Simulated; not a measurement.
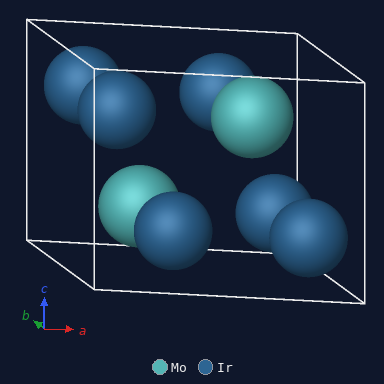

Structure drawing (spheres-only), viewed slightly off an axis. The wireframe shows the conventional unit cell. Cell: a = 5.537 Å, b = 5.537 Å, c = 4.413 Å, α = 90.00°, β = 90.00°, γ = 120.00°.

State composition, symmetry and coordination.

Chemical formula MoIr3. It takes space group P6_3/mmc (No. 194) on a primitive hexagonal lattice. The cell comprises 2 formula units: 2 Mo, 6 Ir. Each Mo is bonded to twelve Ir in an anticuboctahedral arrangement at about 2.7 Å. Ir is surrounded by eight Ir and four Mo in an anticuboctahedral arrangement (about 2.7 Å to Ir, 2.7 Å to Mo).

The structure was taken from a structure listed in the Materials Project. Atoms and cell were optimised with DFT PBE, scalar-relativistic, plane waves, PAW.

The PBE cell relaxation behind this (8 atoms in its input) took 2.6 min of wall time on one thread of Arm Neoverse V2, with a peak memory of 0.73 GiB. The host was shared, so the time is rough. The program was a development build.
